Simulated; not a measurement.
# FeGe (P6/mmm): notebook

One crystal, FeGe, is run at these levels: PBEsol; tasks: relaxation of cell and atoms.

All numbers are computed with an electronic-structure code; they aren't measurements. Logs are shortened: lines on timing, memory, paths and dates and some standing lists are left out, and cuts for length are marked.

### Step 1. Starting point

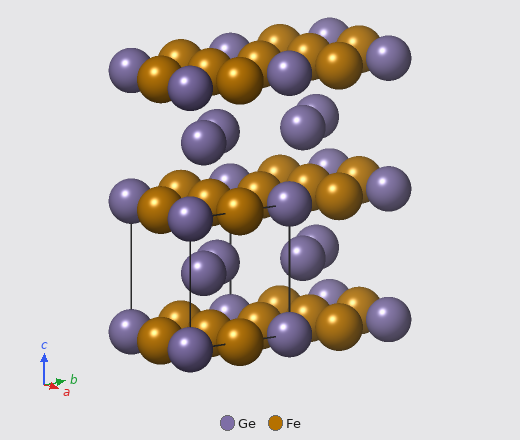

The structure, seen slightly off an axis (germanium purple, iron orange).

The cell is a database's computed one.

### Step 2. Relaxation of cell and atoms, PBEsol, collinear spin, ferromagnetic start, target pressure 20 GPa, at which the enthalpy is minimised

File input.yaml:

```yaml
crystal:
  lattice:
    - [4.9976023358, 0.0, 0.0]
    - [-2.4988011679, 4.3280505808, 0.0]
    - [0.0, 0.0, 4.11576135]
  atoms:
    - { symbol: Ge, position: [0.6666666667, 0.3333333333, 0.5] }
    - { symbol: Ge, position: [0.3333333333, 0.6666666667, 0.5] }
    - { symbol: Ge, position: [0.0, 0.0, 0.0] }
    - { symbol: Fe, position: [0.0, 0.5, 0.0], spin: 3.0 }
    - { symbol: Fe, position: [0.5, 0.5, 0.0], spin: 3.0 }
    - { symbol: Fe, position: [0.5, 0.0, 0.0], spin: 3.0 }
hamiltonian:
  xc: pbesol
  pseudopotentials: { kind: paw }
magnetization:
  spin_polarized: true
kpoints:
  mp_grid: { grid: [6, 6, 7] }
scf:
  occupations: { method: fermi_dirac, width: 0.05 }
output:
  forces: true
  stress: true
  eigenvalues: true
relax:
  f_tol: 0.01
  max_steps: 40
  cell: { stress_tol: 0.05, p_target: 20.0 }
```

Potentials or basis: built-in PAW.

Command:

```sh
$ dft run input.yaml --threads 2 --pin off --max-ram 5632MiB --backend cpu --events-out ev --progress --plain --runs-dir out
```

What it wrote:

```text
Warning: RAYON_NUM_THREADS=2 ignored (pool sized by the plan → 2); use --threads N
Engine: dft, x86_64-unknown-linux-gnu
Pseudopotentials: kind: paw
Pseudopotential: Ge, paw, valence charge 14, recommended cutoff 420 eV (normal), Ge.paw
Pseudopotential: Fe, paw, valence charge 16, recommended cutoff 420 eV (normal), Fe.paw
Functional definition: PBEsol
  exchange = pbesol_x
  correlation = pbesol_c
Crystal: 6 atoms, lattice volume = 89.023 Å³
Basis set: ecut = 420 eV, 1699 PW (Γ), exchange–correlation on 72×72×60 points (8 copies of the dense FFT grid, shifted against one another)
Bands: 60, of which v1, the nominal top of the filled ones, is band 45 counted from 1 (44 counted from 0)
Symmetry: 24 space group operations
Space group: P6/mmm (ITA 191), of the structure as read, at distance tolerance 4.5e-5 Å
Magnetic group: BNS 191.233 (UNI 1463), of the structure as read, at distance tolerance 4.5e-5 Å
k-points: 28 of 252
Non-local potential: Ge, projectors of the file, l = 0: 2, l = 1: 2, l = 2: 3, l = 3: 1
Non-local potential: Fe, projectors of the file, l = 0: 3, l = 1: 2, l = 2: 3, l = 3: 1
PAW form: soft (Blöchl's): semilocal exchange-correlation on the pseudo side does not see the compensation charge
PAW frozen core: Ge, regenerated for the run's functional, and the local potential with it (the file was generated under x = pbe(κ = 0.804, μ = 0.2195149727645171), c = pbe(β = 0.06672455060314922))
PAW frozen core: Fe, regenerated for the run's functional, and the local potential with it (the file was generated under x = pbe(κ = 0.804, μ = 0.2195149727645171), c = pbe(β = 0.06672455060314922))
PAW one-centre angular grid: Ge, 590 points (default); XC on 64 Gauss nodes
PAW one-centre angular grid: Fe, 590 points (default); XC on 64 Gauss nodes
Initial density: superposition of atomic densities (chi_scale 0.1, normalization cell)
Starting moments: Σ|m| = 9 μB on 3 of 6 sites
Initial wavefunctions: pseudopotential atomic-orbital guess
Functional: x = pbesol(κ = 0.804, μ = 0.12345679012345678), c = pbesol(β = 0.046)
SCF iter   1: F=—  HF=-26105.443383 eV  |F-HF|=—  |Δ(HF+E_count)|=         —  Δρ=3.93e-2 (↑3.93e-2 ↓3.35e-2)  dr2=3.14e0  dr2_m=2.90e-1  M=7.137 μB ∫|m|=7.941 μB  β_m=0.30  ethr=3.10e-3  ⟨swp⟩=6.0  Hψ=11407  notcnv=0  defer=3
Mixer restart at iter 1: flushing history
preconditioner: auto → Kerker (q_TF=auto, 2.733 Å⁻¹)  [metal: Δε(μ)=0.010 eV  Ē_g=17.498 eV  σ=0.050 eV  W_gap=0.05  n_scr=26 (ndim 8)  ℏωp=32.0 eV  f_vac=0.002  D(μ)=4.22/eV (n_scr^D=32)]
spin=Collinear: Kerker preconditioning applied to the charge; magnetization (m = ρ↑ − ρ↓) channel mixes plain (no charge-response kernel on spin).
SCF iter   2: F=—  HF=-26105.488617 eV  |F-HF|=—  |Δ(HF+E_count)|=   4.52e-2  Δρ=2.75e-2 (↑2.12e-2 ↓2.75e-2)  dr2=2.35e0  dr2_m=2.33e-1  M=6.847 μB ∫|m|=7.733 μB  β_m=0.49  ethr=3.10e-3  ⟨swp⟩=2.0  Hψ=4369  notcnv=0  defer=262
SCF iter   3: F=—  HF=-26106.928100 eV  |F-HF|=—  |Δ(HF+E_count)|=    1.44e0  Δρ=2.89e-2 (↑1.60e-2 ↓2.89e-2)  dr2=2.22e0  dr2_m=2.67e-1  M=6.364 μB ∫|m|=7.364 μB  β_m=0.25  ethr=2.61e-3  ⟨swp⟩=2.0  Hψ=3866  notcnv=0  defer=279
SCF iter   4: F=—  HF=-26107.579078 eV  |F-HF|=—  |Δ(HF+E_count)|=   6.51e-1  Δρ=2.14e-2 (↑1.77e-2 ↓2.14e-2)  dr2=1.27e0  dr2_m=2.16e-1  M=6.015 μB ∫|m|=7.027 μB  β_m=0.20  ethr=2.46e-3  ⟨swp⟩=2.0  Hψ=4381  notcnv=0  defer=261
SCF iter   5: F=—  HF=-26107.836048 eV  |F-HF|=—  |Δ(HF+E_count)|=   2.57e-1  Δρ=1.86e-2 (↑1.86e-2 ↓1.17e-2)  dr2=5.64e-1  dr2_m=9.88e-2  M=5.756 μB ∫|m|=6.675 μB  β_m=0.72  ethr=1.41e-3  ⟨swp⟩=2.0  Hψ=4090  notcnv=0  defer=260
SCF iter   6: F=—  HF=-26107.949828 eV  |F-HF|=—  |Δ(HF+E_count)|=   1.14e-1  Δρ=1.19e-2 (↑1.19e-2 ↓4.59e-3)  dr2=8.04e-2  dr2_m=4.44e-2  M=4.789 μB ∫|m|=5.598 μB  β_m=0.86  ethr=6.27e-4  ⟨swp⟩=2.9  Hψ=5590  notcnv=0  defer=269
SCF iter   7: F=—  HF=-26108.030026 eV  |F-HF|=—  |Δ(HF+E_count)|=         —  Δρ=1.88e-2 (↑1.88e-2 ↓1.04e-2)  dr2=6.91e-2  dr2_m=1.69e-1  M=4.356 μB ∫|m|=5.069 μB  β_m=0.86  ethr=8.94e-5  ⟨swp⟩=1.5  Hψ=3893  notcnv=0  defer=269
Mixer restart at iter 7: flushing history
SCF iter   8: F=—  HF=-26108.021552 eV  |F-HF|=—  |Δ(HF+E_count)|=   8.47e-3  Δρ=9.21e-3 (↑2.78e-3 ↓9.21e-3)  dr2=6.92e-2  dr2_m=1.10e-2  M=4.304 μB ∫|m|=4.987 μB  β_m=0.89  ethr=7.68e-5  ⟨swp⟩=2.4  Hψ=6516  notcnv=0  defer=269
SCF iter   9: F=—  HF=-26108.036562 eV  |F-HF|=—  |Δ(HF+E_count)|=   1.50e-2  Δρ=9.18e-3 (↑9.18e-3 ↓3.29e-3)  dr2=8.57e-2  dr2_m=7.54e-3  M=4.263 μB ∫|m|=4.915 μB  β_m=0.72  ethr=7.68e-5  ⟨swp⟩=2.8  Hψ=7108  notcnv=0  defer=267
SCF iter  10: F=—  HF=-26108.008584 eV  |F-HF|=—  |Δ(HF+E_count)|=   2.80e-2  Δρ=8.75e-4 (↑6.56e-4 ↓8.75e-4)  dr2=2.88e-3  dr2_m=3.04e-5  M=4.257 μB ∫|m|=4.908 μB  β_m=0.85  ethr=7.68e-5  ⟨swp⟩=2.2  Hψ=6314  notcnv=0  defer=267
SCF iter  11: F=—  HF=-26108.008557 eV  |F-HF|=—  |Δ(HF+E_count)|=   2.67e-5  Δρ=2.87e-4 (↑2.87e-4 ↓2.16e-4)  dr2=4.80e-4  dr2_m=2.68e-6  M=4.255 μB ∫|m|=4.902 μB  β_m=0.79  ethr=3.19e-6  ⟨swp⟩=2.0  Hψ=4795  notcnv=0  defer=267
SCF iter  12: F=—  HF=-26108.008381 eV  |F-HF|=—  |Δ(HF+E_count)|=   1.76e-4  Δρ=3.28e-4 (↑1.69e-4 ↓3.28e-4)  dr2=1.57e-4  dr2_m=7.14e-6  M=4.257 μB ∫|m|=4.903 μB  β_m=0.89  ethr=5.33e-7  ⟨swp⟩=2.0  Hψ=5208  notcnv=0  defer=267
[... 91 lines left out ...]
SCF iter  11: F=—  HF=-26107.787324 eV  |F-HF|=—  |Δ(HF+E_count)|=  3.64e-12  Δρ=4.66e-8 (↑2.57e-8 ↓4.66e-8)  dr2=3.77e-12  dr2_m=2.73e-13  M=3.215 μB ∫|m|=3.649 μB  β_m=0.77  ethr=1.00e-12  ⟨swp⟩=1.0  Hψ=3360  notcnv=0
SCF iter  12: F=-26107.787324 eV  HF=-26107.787324 eV  |F-HF|=3.64e-11  |Δ(HF+E_count)|=  1.46e-11  Δρ=1.47e-7 (↑7.35e-8 ↓1.47e-7)  dr2=4.10e-11  dr2_m=1.05e-12  M=3.215 μB ∫|m|=3.649 μB  ethr=1.00e-12  ⟨swp⟩=2.1  Hψ=8889  notcnv=0
SCF 6 converged in 12 iterations: F = -26107.787324 eV  dr2 = 4.10e-11
relax step   6: F+E_penalty+E_count = -26107.78732431 eV  Δ(F+E_penalty+E_count) = +5.457e-3 eV  max|allowed force component| = 1.850e-17 eV/Å  Δτ_max = 0.0000 Å  P = +20.002 GPa  Ω = 75.094 Å³  stress off target by 1.33e-2 GPa  SCF on the basis re-selected at this cell (its energy is not comparable with the rows above)  (12 SCF iters)
basis re-selected at this cell: Δ(F+E_penalty+E_count) = +5.457e-3 eV, ΔP = +0.005 GPa vs the last step (what re-selecting the basis moved, of the pressure what is left beyond the Pulay correction that the steps carried, after the strain that the cell walked since its last selection, with what the two solves' SCF thresholds leave and, on support functions, any second-order correction that the steps lacked; it is no measure of the basis error at this ecutwfc). The dense FFT grid was sized anew with the basis: this SCF ran on 32×32×27 points, the steps before it on 36×36×30, so part of this shift can come from that change (see relax.cell in the input reference). This SCF's stress stands 1.33e-2 GPa from its target on what of the cell is left free (relax.cell.stress_tol is 5.00e-2 GPa) and its largest allowed force component is 1.85e-17 eV/Å (relax.f_tol is 1.00e-2 eV/Å): within both
SCF converged after 12 iterations
Magnetization: 3.2148 μB (46.6074 up, 43.3926 down)
Absolute magnetization: 3.6503 μB (∫|ρ↑−ρ↓|, with the PAW one-centre terms)
Spin contamination: 0.0606 ħ² per cell (⟨S²⟩ above its minimum at these occupations)
Per-site moments (μB) at R_I (Å): [(-0.0317440677834173, 0.969842894126576), (-0.031744067783417075, 0.9698428941265758), (-0.04138446142410411, 0.9837351994661347), (1.1134920467601086, 0.969842894126576), (1.1134920467601082, 0.9698428941265762), (1.1134920467601106, 0.9698428941265758)]
Free energy (F): -26107.787324 eV
Harris-Foulkes:  -26107.787324 eV  (|F-HF|=3.64e-11)
Internal energy: -26107.749014 eV  (E = F + TS)
E sigma→0 (E₀):  -26107.768169 eV
Entropy (-TS):   -0.038311 eV (-6.385 meV/atom)
Fermi energy:    17.362917 eV
--- Per-component energies (eV) ---
  E_band       = -802.011498
  E_kinetic    = 1423.721902
  E_local      = -13371.557732  (includes V_loc(G=0)·N_el)
  E_nonlocal   = 1914.665913
  E_hartree    = 5864.665658
  E_xc         = -589.682288
  E_vxc        = -666.370608  (∫ρ·V_xc dr)
  E_paw        = -9941.784604  (= ΣΔE_a)
  E_vpaw       = -1831.805302  (= ΣTr[D̂ρ^β])
  E_aug_tail   = 0.003681  (compensation charges beyond the density's cutoff)
  E_ewald      = -11411.072958
  E_core_change = 3.291414  (= ΣΔE_core)
  E_smearing   = -0.038311  (= −TS)
  E_closure    = -0.000000  (closes the sum)
  Σ components = -26107.787324   (vs F -26107.787324, Δ=0.00e0)
--- Forces (eV/Å), atoms counted from 1 ---
  atom   1  Ge    -0.00000000     0.00000000     0.00000000
  atom   2  Ge    -0.00000000    -0.00000000     0.00000000
  atom   3  Ge     0.00000000     0.00000000     0.00000000
  atom   4  Fe    -0.00000000    -0.00000000     0.00000000
  atom   5  Fe    -0.00000000     0.00000000     0.00000000
  atom   6  Fe     0.00000000     0.00000000     0.00000000
  max |Σ_I F_I| component: 5.55e-17 eV/Å
--- Stress (GPa, compression-positive) ---
       20.010325       0.000000       0.000000
        0.000000      20.010325      -0.000000
        0.000000      -0.000000      19.986693
  P = ⅓ Tr σ = 20.0024 GPa (200.024 kbar)
--- Band table (eV; the first three rows and the last of 56) ---
  k-point 0 ↑: bands = ["-70.0810", "-70.0020", "-70.0020", "-36.6634", "-36.4211", "-36.4211", "-36.2371", "-36.1679", "-36.1679", "-36.1417", "-36.1104", "-36.1104", "-7.5670", "-7.4855", "-7.4855", "-7.4011", "-7.4011", "-7.3798", "-7.3798", "-7.3380", "-7.3360", "-7.3360", "-7.3331", "-7.3331", "-7.2969", "-7.2969", "-7.2487", "3.7941", "8.4010", "10.7511", "11.8205", "11.9488", "11.9488", "12.4246", "13.9050", "13.9050", "13.9411", "13.9411", "14.0925", "14.4282", "14.4282", "16.1160", "16.1160", "16.3627", "16.4325", "16.4325", "17.8347", "18.1091", "19.3406", "19.3406", "20.7128", "21.3646", "22.3382", "22.3382", "24.1995", "25.1925", "25.2350", "25.2350", "27.8051", "28.7139"]
  k-point 1 ↑: bands = ["-70.0810", "-70.0020", "-70.0020", "-36.6631", "-36.4212", "-36.4212", "-36.2380", "-36.1681", "-36.1681", "-36.1417", "-36.1104", "-36.1104", "-7.5654", "-7.4863", "-7.4863", "-7.4000", "-7.4000", "-7.3831", "-7.3831", "-7.3354", "-7.3354", "-7.3339", "-7.3338", "-7.3338", "-7.2954", "-7.2954", "-7.2499", "4.0064", "8.3227", "10.2463", "11.8455", "12.1800", "12.1800", "12.5559", "13.7077", "13.7077", "13.9566", "13.9566", "14.1111", "14.6847", "14.6847", "16.1177", "16.1177", "16.3492", "16.4080", "16.4080", "17.7693", "18.1092", "18.8711", "18.8711", "20.1316", "22.0484", "22.0484", "22.3155", "22.4155", "24.5418", "24.5418", "27.2927", "28.6975", "28.6975"]
  k-point 2 ↑: bands = ["-70.0809", "-70.0019", "-70.0019", "-36.6625", "-36.4212", "-36.4212", "-36.2398", "-36.1686", "-36.1686", "-36.1417", "-36.1104", "-36.1104", "-7.5618", "-7.4883", "-7.4883", "-7.3975", "-7.3975", "-7.3904", "-7.3904", "-7.3355", "-7.3355", "-7.3340", "-7.3340", "-7.3249", "-7.2921", "-7.2921", "-7.2526", "4.6236", "7.8866", "9.6762", "10.9411", "12.8142", "12.8142", "13.4546", "13.4546", "13.7736", "14.0252", "14.0252", "14.1588", "15.0896", "15.0896", "16.1178", "16.1178", "16.3190", "16.3554", "16.3554", "17.3390", "17.6481", "17.6481", "18.1096", "19.4338", "20.2981", "21.4106", "21.4106", "23.8012", "23.8012", "24.8595", "29.2745", "29.2745", "29.9195"]
  k-point 27 ↓: bands = ["-68.7626", "-68.7626", "-68.7217", "-35.1629", "-35.1629", "-35.0785", "-35.0311", "-35.0311", "-34.9931", "-34.9446", "-34.9446", "-34.8864", "-7.5587", "-7.4963", "-7.4963", "-7.4560", "-7.3941", "-7.3941", "-7.3810", "-7.3810", "-7.3682", "-7.3294", "-7.3294", "-7.2938", "-7.2902", "-7.2765", "-7.2765", "7.4339", "7.4339", "8.0923", "11.0555", "11.0777", "11.0777", "13.8037", "13.8037", "14.5794", "14.5794", "14.8720", "15.8117", "15.8117", "16.2269", "16.6470", "16.6470", "16.7533", "17.2428", "17.2428", "17.3926", "18.1577", "18.8056", "21.1604", "21.1604", "22.4487", "22.4487", "23.5665", "25.1254", "27.9848", "27.9848", "28.0288", "28.6607", "28.6607"]
--- Relaxed structure (5 steps of the walk, 5 accepted, 1 SCFs on fresh bases) ---
  F+E_penalty+E_count = -26107.78732431 eV   max|allowed force component| = 1.850e-17 eV/Å   (the final SCF, on the basis selected at the relaxed cell)
  cell:  # Å, volume = 75.0940 Å³
    - [4.769625209532776, 0.0, 0.0]
    - [-2.384812604766388, 4.13061659798606, 0.0]
    - [0.0, 0.0, 3.8115904242968375]
  atoms:
    - { symbol: Ge, position: [0.6666666666666667, 0.33333333333333337, 0.5] }
    - { symbol: Ge, position: [0.33333333333333337, 0.6666666666666669, 0.5] }
    - { symbol: Ge, position: [-4.0106932882869106e-36, -3.377967701546348e-35, 0.0] }
    - { symbol: Fe, position: [5.551115123125783e-17, 0.5000000000000001, 0.0] }
    - { symbol: Fe, position: [0.5, 0.5000000000000001, 0.0] }
    - { symbol: Fe, position: [0.5, 3.331614799981389e-35, 0.0] }
```

Wall time 1.9 min (2 threads of AMD EPYC (Zen 3), shared host); peak memory 0.61 GiB.

Results:

| Property | Result |
| --- | --- |
| Free energy | -26107.7873 eV |
| Relaxed volume | 12.52 Å³/atom |
| Relaxed cell | a = 4.770 Å, b = 4.770 Å, c = 3.812 Å, α = 90.00°, β = 90.00°, γ = 120.00° |
| Space group after relaxing | P6/mmm (No. 191) |
| Energy change on relaxing (the enthalpy is what falls) | +36.9 meV/atom |
| Ionic steps | 6 |
| Pressure after relaxing | 20.0 GPa |
| Band gap on the k mesh | none (metal or under the smearing width) |
| Net moment | 3.21 μB per cell |
| Absolute moment | 3.65 μB per cell |
| Site moments | Ge -0.03, -0.04; Fe +1.11 μB |

The path:
| step | energy change (eV) | largest force (eV/Å) | volume (Å³) |
| --- | --- | --- | --- |
| 1 | 0.0000 | 0.0000 | 89.02 |
| 2 | -0.0095 | 0.0000 | 77.46 |
| 3 | 0.2976 | 0.0000 | 74.49 |
| 4 | 0.2258 | 0.0000 | 75.01 |
| 5 | 0.2157 | 0.0000 | 75.09 |
| 6 | 0.2211 | 0.0000 | 75.09 |

Final structure:
```
CELL_PARAMETERS angstrom
4.76963 0.00000 0.00000
-2.38481 4.13062 0.00000
0.00000 0.00000 3.81159
ATOMIC_POSITIONS crystal
Ge 0.66667 0.33333 0.50000
Ge 0.33333 0.66667 0.50000
Ge 0.00000 0.00000 0.00000
Fe 0.00000 0.50000 0.00000
Fe 0.50000 0.50000 0.00000
Fe 0.50000 0.00000 0.00000
```

Caveat: the volume moved by over 15 % within the run, which can make the end points rough; the plane-wave basis is chosen anew once the cell has moved, so the energies of steps on either side of that aren't comparable.

### Step 3. Relaxation of cell and atoms, PBEsol, collinear spin, ferromagnetic start, target pressure 30 GPa, at which the enthalpy is minimised

Changes to input.yaml since step 2:

```diff
@@ -28,2 +28,2 @@
   max_steps: 40
-  cell: { stress_tol: 0.05, p_target: 20.0 }
+  cell: { stress_tol: 0.05, p_target: 30.0 }
```

Potentials or basis: built-in PAW.

Command:

```sh
$ dft run input.yaml --threads 2 --pin off --max-ram 5632MiB --backend cpu --events-out ev --progress --plain --runs-dir out
```

Wall time 1.9 min (2 threads of AMD EPYC (Zen 3), shared host); peak memory 0.61 GiB.

Results (log left out):

```
Free energy                                            : -26107.3828 eV
Relaxed volume                                         : 12.08 Å³/atom
Relaxed cell                                           : a = 4.719 Å, b = 4.719 Å, c = 3.759 Å, α = 90.00°, β = 90.00°, γ = 120.00°
Space group after relaxing                             : P6/mmm (No. 191)
Energy change on relaxing (the enthalpy is what falls) : +104.3 meV/atom
Ionic steps                                            : 6
Pressure after relaxing                                : 30.0 GPa
Band gap on the k mesh                                 : none (metal or under the smearing width)
Net moment                                             : 3.14 μB per cell
Absolute moment                                        : 3.52 μB per cell
Site moments                                           : Ge -0.03, -0.04; Fe +1.08 μB
```

Step by step:
| step | energy change (eV) | largest force (eV/Å) | volume (Å³) |
| --- | --- | --- | --- |
| 1 | 0.0000 | 0.0000 | 89.02 |
| 2 | 0.0162 | 0.0000 | 77.19 |
| 3 | 0.9737 | 0.0000 | 70.80 |
| 4 | 0.5889 | 0.0000 | 72.65 |
| 5 | 0.6190 | 0.0000 | 72.49 |
| 6 | 0.6256 | 0.0000 | 72.49 |

Final structure:
```
CELL_PARAMETERS angstrom
4.71856 0.00000 0.00000
-2.35928 4.08639 0.00000
0.00000 0.00000 3.75924
ATOMIC_POSITIONS crystal
Ge 0.66667 0.33333 0.50000
Ge 0.33333 0.66667 0.50000
Ge 0.00000 0.00000 0.00000
Fe 0.00000 0.50000 0.00000
Fe 0.50000 0.50000 0.00000
Fe 0.50000 0.00000 0.00000
```

Levels at points of the mesh, in eV from the Fermi level:
Spin up:
```tsv
k point	band 43	band 44	band 45	band 46	band 47	band 48	band 49	band 50
(0.00, 0.00, 0.00)	-1.22	-0.97	-0.89	-0.89	0.62	0.85	2.13	2.13
(0.00, -0.50, 0.00)	-1.61	-1.06	-0.91	1.09	1.21	1.76	2.17	3.31
```
Spin down:
```
            k point  band 39  band 40  band 41  band 42  band 43  band 44  band 45  band 46  band 47  band 48
 (0.00, 0.00, 0.00)    -2.92    -2.04    -2.04     0.16     0.16     0.26     0.34     0.34     1.47     1.69
(0.00, -0.50, 0.00)    -2.49    -2.04    -1.21    -0.77    -0.51     0.15     0.33     1.86     1.97     2.10
```

Caveat: the volume moved by over 15 % within the run, which can make the end points rough; the plane-wave basis is chosen anew once the cell has moved, so the energies of steps on either side of that aren't comparable. Zero-point motion and thermal expansion aren't in these numbers.
